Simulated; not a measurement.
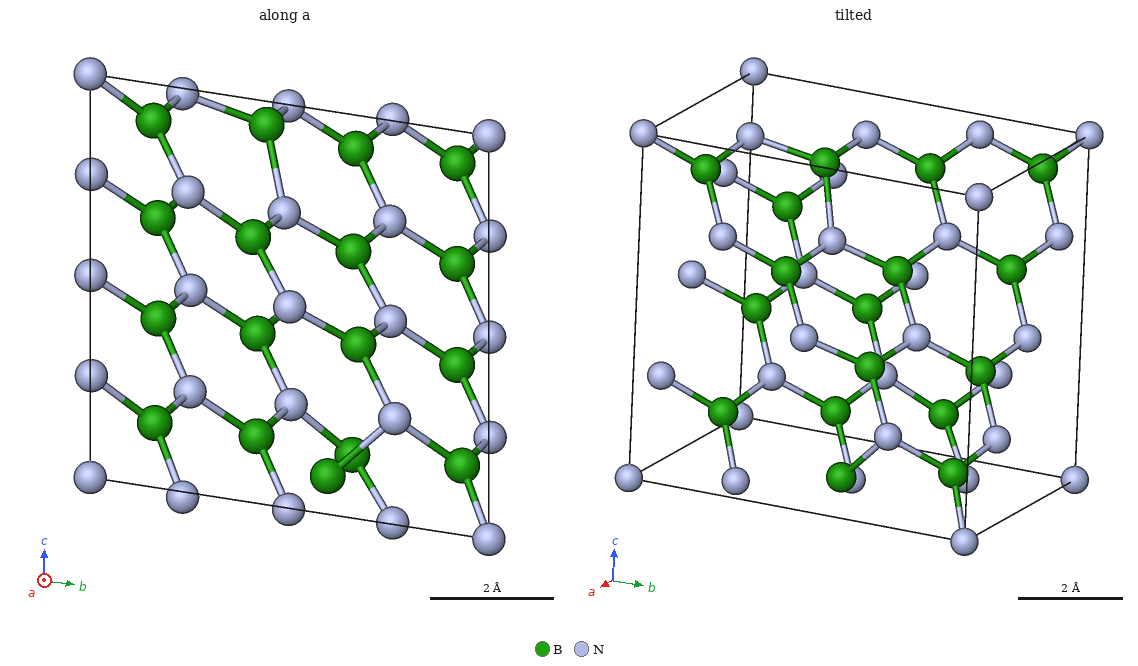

Shown here is a ball-and-stick view of the crystal, taken along the a axis and slightly off an axis. Thin lines show the simulation cell, with boundary atoms drawn in all their periodic places.

B$_{17}$N$_{16}$, a = 6.66 Å, b = 6.66 Å, c = 6.66 Å, α = 97.63°, β = 97.63°, γ = 97.63°.

Theory: DFT PBE+D3(BJ), scalar-relativistic, plane waves, PAW. Numerical settings: plane-wave cutoff 420 eV, a 2×2×2 k-point grid, Gaussian smearing of 0.02 eV, collinear spins.

How large a gap does the method give, if there is one?

Answer. A semiconductor at this level, with a gap of 0.93 eV on the k-mesh (the true edges may lie between mesh points, so the gap can be somewhat smaller).

The cell started as a structure listed in the Materials Project, repeated into a supercell with a point defect put in. Later steps of the study changed the cell or its atoms. It was run through an electronic-structure code as a DFT input.

Run time: the PBE+D3(BJ) path search behind this (33 atoms in its input) needed 3.8 min on 4 threads of Intel Xeon 6975P-C (Granite Rapids), with a peak memory of 1.8 GiB. The host was shared with other jobs. The program was a development build.
